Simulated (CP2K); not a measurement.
**Energy of Sn along an even scaling of the cell**

System: Sn (Immm, 1 atom in the cell).
Method: Kohn-Sham DFT of a periodic cell, PBE, GTH-PBE with UZH-TZVP basis, no spin polarisation (CP2K 2026.2).

The 6 runs differ only in the geometry, by an even scaling of the cell at fixed fractional positions. The structure derives from a Materials Project entry.

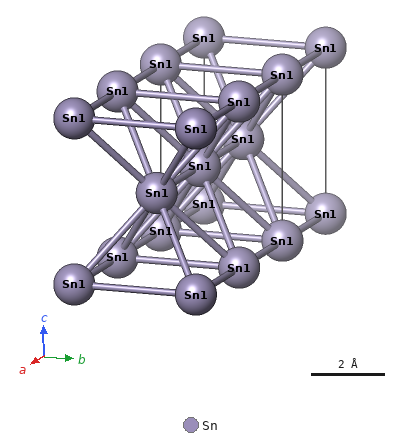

Figure 1. The structure of run 4 (ball-and-stick view of the cell 2 times as large as that of the calculation, set on its symmetry axes, repeated 3 × 1 × 1, seen slightly off an axis; atoms are numbered from 1 in the order of the input).

**Input of run 4**
```
&GLOBAL
  PROJECT sn_eos
  RUN_TYPE ENERGY_FORCE
  PRINT_LEVEL LOW
&END GLOBAL
&FORCE_EVAL
  METHOD QS
  STRESS_TENSOR ANALYTICAL
  &DFT
    BASIS_SET_FILE_NAME BASIS_MOLOPT_UZH
    POTENTIAL_FILE_NAME POTENTIAL_UZH
    WFN_RESTART_FILE_NAME previous-RESTART.kp
    &MGRID
      CUTOFF 450
      REL_CUTOFF 60
      NGRIDS 5
    &END MGRID
    &QS
      METHOD GPW
      EPS_DEFAULT 1.0E-10
    &END QS
    &KPOINTS
      SCHEME MONKHORST-PACK 11 11 11
      GAMMA_CENTERED T
      SYMMETRY T
      SYMMETRY_BACKEND SPGLIB
    &END KPOINTS
    &SCF
      SCF_GUESS RESTART
      EPS_SCF 1.0E-6
      MAX_SCF 100
      ADDED_MOS 8
      CHOLESKY OFF
      EPS_EIGVAL 1.0E-7
      &DIAGONALIZATION ON
        ALGORITHM STANDARD
      &END DIAGONALIZATION
      &MIXING ON
        METHOD BROYDEN_MIXING
        ALPHA 0.4
        BETA 1.5
        NBUFFER 8
      &END MIXING
      &SMEAR ON
        METHOD FERMI_DIRAC
        ELECTRONIC_TEMPERATURE 580.23
      &END SMEAR
    &END SCF
    &XC
      &XC_FUNCTIONAL PBE
      &END XC_FUNCTIONAL
    &END XC
    &PRINT
      &KPOINTS ON
      &END KPOINTS
      &MULLIKEN ON
      &END MULLIKEN
      &MO ON
        ENERGIES T
        OCCUPATION_NUMBERS T
        &EACH
          QS_SCF 0
        &END EACH
        ADD_LAST NUMERIC
      &END MO
    &END PRINT
  &END DFT
  &SUBSYS
    &CELL
      A 3.4286325151 0.0000000000 0.0000000000
      B -0.1967276772 3.4229839533 0.0000000000
      C -1.5652292598 -1.7593836482 2.4920167467
      PERIODIC XYZ
    &END CELL
    &COORD
      Sn  0.0000000000 0.0000000000 0.0000000000
    &END COORD
    &KIND Sn
      BASIS_SET TZVP-MOLOPT-PBE-GTH-q4
      POTENTIAL GTH-PBE-q4
    &END KIND
    &PRINT
      &ATOMIC_COORDINATES ON
      &END ATOMIC_COORDINATES
      &CELL ON
      &END CELL
    &END PRINT
  &END SUBSYS
  &PRINT
    &FORCES ON
    &END FORCES
    &STRESS_TENSOR ON
    &END STRESS_TENSOR
  &END PRINT
&END FORCE_EVAL
```

Command:
```bash
OMP_NUM_THREADS=1 cp2k.psmp -i sn_eos.inp -o sn_eos.out
```

Lattice vectors (Å) and fractional positions of run 4:
```
   3.428633    0.000000    0.000000
  -0.196728    3.422984    0.000000
  -1.565229   -1.759384    2.492017
Sn  0.000000  0.000000  0.000000
```

Run 3 differs from it as follows:
```diff
-      A 3.4286325151 0.0000000000 0.0000000000
-      B -0.1967276772 3.4229839533 0.0000000000
-      C -1.5652292598 -1.7593836482 2.4920167467
+      A 3.3832148162 0.0000000000 0.0000000000
+      B -0.1941217058 3.3776410785 0.0000000000
+      C -1.5444953050 -1.7360778094 2.4590060155
```

**Results, with one run withheld**

```tsv
run	volume per atom (Å³)	free energy per atom, from the lowest run given (meV)	pressure (GPa)
1	26.953	15.39	3.34
2	27.526	5.68	2.11
3	28.100	?	?
4	29.247	0.00	−0.88
5	29.820	4.58	−1.67
6	30.394	11.83	−2.37
```

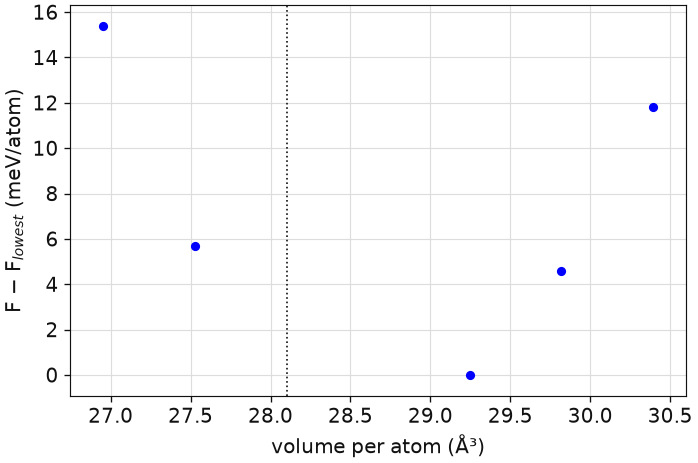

Figure 2. Free energy per atom of the runs given; the dotted line marks run 3.

Fit the runs given and predict run 3.

A cubic polynomial in V^(−2/3) (the Birch–Murnaghan form), fitted to the 5 runs given, misses them by under 0.01 meV per atom. With x = V^(−2/3) − 0.10659 Å⁻², it reads F = −1.5735 − 242.77 x + 8.2411e+05 x² + 2.6991e+06 x³ (meV per atom). At run 3 it gives 0.16 meV per atom, and the run itself gives 0.16. The slope of the fit gives a pressure −dF/dV of 0.99 GPa there, and the run prints 1.00 GPa. The fit has its minimum at 28.677 Å³ per atom, where V d²F/dV² gives 46.7 GPa. Cell shape and fractional positions are held, so this is the stiffness under even scaling; the relaxed bulk modulus wasn't computed.

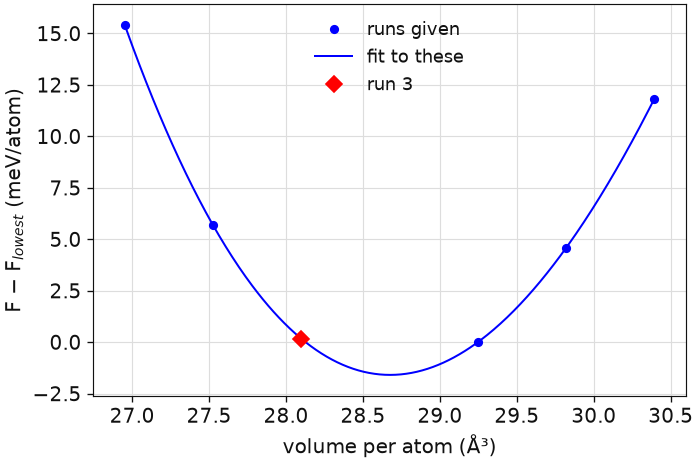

Figure 3. The fit and the withheld run.

**Some lines of the output (run 3)**
```
[...]
 MO| E(Fermi):            0.183870 a.u.          5.003356 eV
 MO| Band gap:            0.104700 a.u.          2.849045 eV
 MO| Band gap:            0.043440 a.u.          1.182075 eV
 MO| Band gap:            0.023684 a.u.          0.644482 eV
 MO| Band gap:            0.098929 a.u.          2.692007 eV
 MO| Band gap:            0.175808 a.u.          4.783992 eV
 MO| Band gap:            0.138509 a.u.          3.769014 eV
 MO| Band gap:            0.060992 a.u.          1.659669 eV
 MO| Band gap:            0.053298 a.u.          1.450318 eV
 MO| Band gap:            0.087949 a.u.          2.393213 eV
 MO| Band gap:            0.150898 a.u.          4.106151 eV
 MO| Band gap:            0.079853 a.u.          2.172899 eV
 MO| Band gap:            0.054054 a.u.          1.470896 eV
 MO| Band gap:            0.079997 a.u.          2.176821 eV
```

Timing: 6 timed runs behind this (PBE single point) needed 15 to 17 s of wall time each (median 16 s), on one thread of Arm Neoverse V1. The hosts were shared with other jobs.
